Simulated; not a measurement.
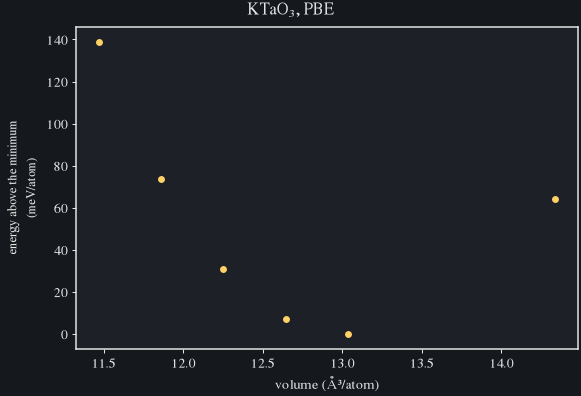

The picture above shows the energy above the minimum against volume for KTaO₃, space group Pm-3m (No. 221).

Structure:
```
CELL_PARAMETERS angstrom
4.02438 0.00000 0.00000
0.00000 4.02438 0.00000
0.00000 0.00000 4.02438
ATOMIC_POSITIONS crystal
K 0.50000 0.50000 0.50000
Ta 0.00000 0.00000 0.00000
O 0.50000 0.00000 0.00000
O 0.00000 0.50000 0.00000
O 0.00000 0.00000 0.50000
```

How it was computed, with an electronic-structure code: third-order Birch-Murnaghan fit to density functional energies at scaled volumes of the given relaxed cell, shape and atoms relaxed at each volume (as far as symmetry leaves them free); energies count from the fitted minimum; plane waves with PAW datasets, Γ-centred k mesh. Level: PBE, no spin polarisation.

wave cutoff 420 eV; k mesh 8×8×8; occupations Gaussian; smearing width 0.02 eV.

The points at volume 13.427 Å³/atom and 13.818 Å³/atom are left out of the plot. What values does the calculation give there?

```tsv
volume (Å³/atom)	energy above the minimum (meV/atom)
13.427	6.5
13.818	24.8
```

Wall-clock times with 5 atoms in the input, where recorded: PBE single point (7 runs), 3.1 to 3.7 s each; PBE cell relaxation, 25 s. They ran on one thread of Arm Neoverse V1. This isn't a like-for-like benchmark. The hosts were shared, and the program was a development build.
